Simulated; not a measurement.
System: BaSrO2, space group P4/mmm, 4 atoms in the cell, relaxed with r2SCAN; a = 3.800 Å, c = 5.368 Å (tetragonal axes). Starting point: PBE, built-in PAW set, no spin polarisation, no spin-orbit coupling, 4×4×4 k mesh, 420 eV cutoff, fixed occupations. Many-body step: G0W0 with empty bands 231, screening cutoff 120 eV and frequency treatment contour deformation.

In PBE the smallest gap over these k points is 2.24 eV, with direct gaps of 2.26 eV at M, 2.54 eV at Γ and 3.55 eV at Z.

Question: What does G0W0 give?

Answer: Over the k points that were corrected, the smallest gap goes from 2.24 eV in PBE (M to Γ) to 3.44 eV in G0W0 (M to Γ), a change of +1.20 eV (+54 %). Counted from the valence top, the lowest empty level moves by +1.20 eV at M, +1.20 eV at Γ and +1.23 eV at Z; over the 12 points that were corrected the shifts run from +1.20 to +1.50 eV: a spread of 0.30 eV on a mean of 1.32 eV, so one scissor shift describes this level only roughly. The quasiparticle weight (renormalisation factor) lies between 0.74 and 0.83 for the top filled and first empty levels.

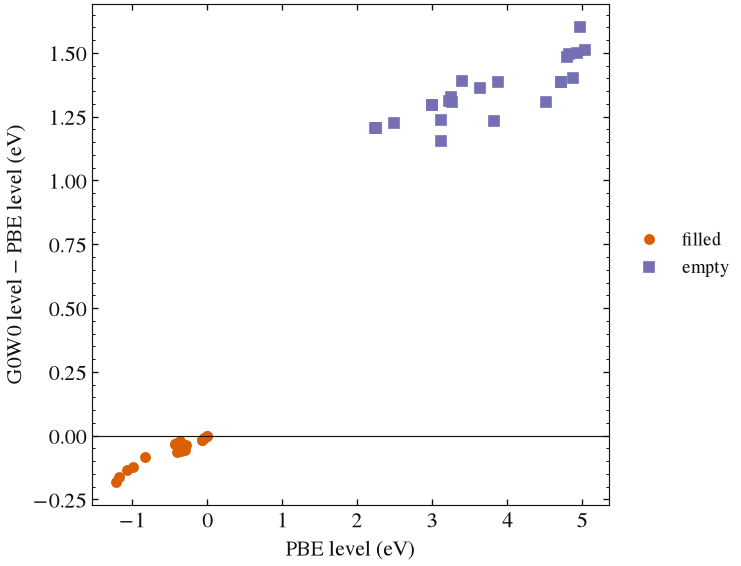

Change of each level from PBE to G0W0 against its PBE energy, both sets counted from their own valence top.

| k point | PBE direct gap (eV) | G0W0 direct gap (eV) |
| --- | --- | --- |
| M | 2.26 | 3.46 |
| Γ | 2.54 | 3.80 |
| Z | 3.55 | 4.82 |

The k mesh is thin for GW. The cell comes from a database of computed structures, and whether it is the stable form of this composition wasn't checked. Bands, cutoffs and mesh are finite, so these values aren't at the basis limit.

The run behind this (4 atoms in its input) took 93 s of wall time on 2 threads of Arm Neoverse V2, with a peak memory of 0.57 GiB. Command: `dft run input.yaml --threads 2 --pin off --max-ram 2211MiB --backend cpu --events-out ev --progress --plain --runs-dir out`. The host was shared with other jobs. The program was a development build.
